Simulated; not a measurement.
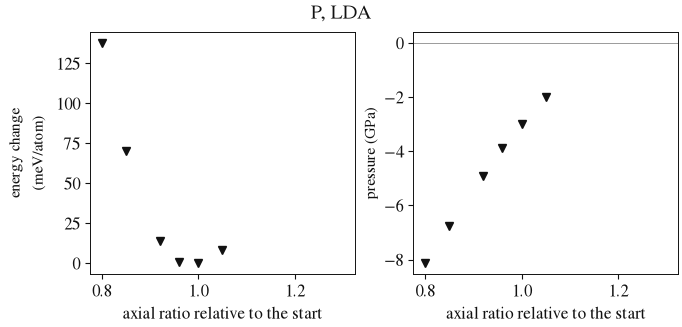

The picture above shows the energy change and pressure against relative axial ratio for P, space group R-3m (No. 166).

The given structure:
```xyz
2
Lattice="1.7257 0.9963 3.1297 -1.7257 0.9963 3.1297 0.0000 -1.9927 3.1297" Properties=species:S:1:pos:R:3 pbc="T T T"
P     0.0000    0.0000    2.1321
P     0.0000    0.0000    7.2570
```

Computed with an electronic-structure code: deformation of a crystal at fixed volume, lengths along the axis scaled against those across it, fractional coordinates fixed, by plane-wave density functional theory with PAW datasets, free energies less that of the undisturbed cell, pressure positive in compression; scalar-relativistic. Level: LDA, no spin polarisation.

wave cutoff 420 eV; k mesh 18×18×18; occupations Gaussian; smearing width 0.15 eV; k shift (0, 0, 0) (mesh steps); start as given; path axial; axis direction (0, 0, 1) (Cartesian unit vector).

The points at relative axial ratio 1.10, 1.20 and 1.30 are left out of the plot. What values does the calculation give there?

```tsv
axial ratio relative to the start	energy change (meV/atom)	pressure (GPa)
1.10	22	-1.074
1.20	65	0.123
1.30	138	0.867
```

Caveats: reference crystal is not relaxed; the atomic fractions, and in a volume scan the shape, are frozen while scaling, which makes layered, chain and framework solids too stiff.

Timing: 9 of the runs behind this (LDA single point; inputs of 2 atoms) took 14 to 19 s of wall time each (median 16 s), on one thread (processor not recorded). The program was a development build.
